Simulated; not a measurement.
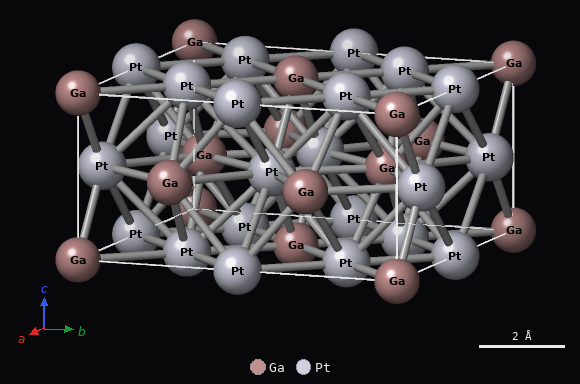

Ball-and-stick representation of a periodic structure, projected slightly off an axis. The edges of the conventional unit cell are marked.

The box has a = 7.56 Å, b = 8.09 Å, c = 4.00 Å, α = 90.00°, β = 90.00°, γ = 90.00°.

The composition is Ga3Pt5.

> What kind of lattice is this?

Base-centred orthorhombic.

> What space-group symmetry does the structure have?

Cmmm (No. 65), with Ga on 4j, Ga on 2a, Pt on 4e, Pt on 2b and Pt on 4h.

The structure was taken from a structure as deposited in the Crystallography Open Database. It is drawn as it came out of a relaxation with the program, DFT PBE, scalar-relativistic, plane waves, PAW.

The PBE cell relaxation behind this (8 atoms in its input) took 2.2 min of wall time on 2 threads of Arm Neoverse V1. The host was shared, and the program was a development build.
